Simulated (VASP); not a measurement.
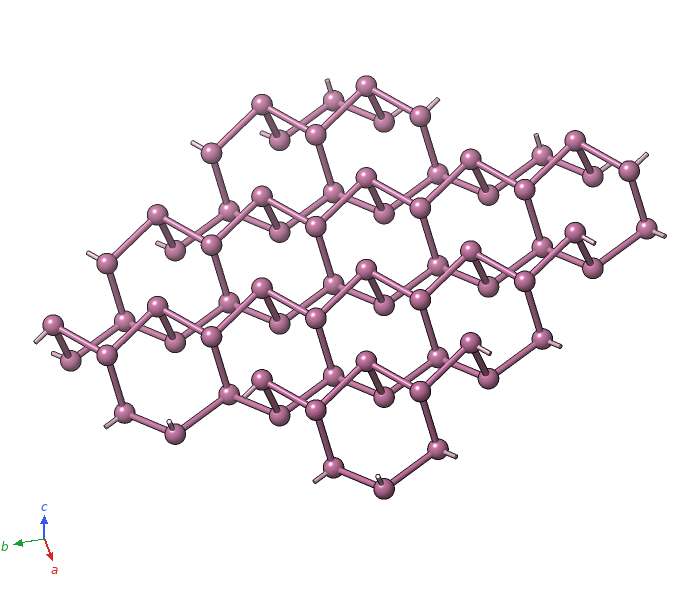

The picture shows a finite piece of the underlying net of a crystal structure, nodes on the atoms' positions. Nodes are coloured by topological kind. One layer is drawn. Edges to nodes outside the piece are drawn as stubs.

**Classify the net: periodicity, connectivity, name.**

A uninodal 3-connected, two-periodic (layers) net. It is the hcb net, known from graphene.

**Give point symbol and coordination sequence.**

6³, sequence 3, 6, 9, 12, 15.

Origin of the net. GeSe (space group Pnma, No. 62): the geometry relaxed with VASP 6.6.1, VASP Kohn-Sham DFT of a periodic cell, PBE, VASP PAW PBE potentials, minimal. Bonds are taken as Ge–Se below 2.9 Å; no other contact counts. Atoms with one bond or none are removed and atoms with two bonds are replaced by edges, until no such atom is left. Se and Ge are 3-connected nodes.

Run time: the PBE cell relaxation behind this (8 atoms in its input) took 12 min on one MPI rank of Intel Xeon Platinum 8488C (Sapphire Rapids). Command: `mpirun -np 1 vasp_std > vasp.out`. The host was shared with other jobs, which can slow a run.
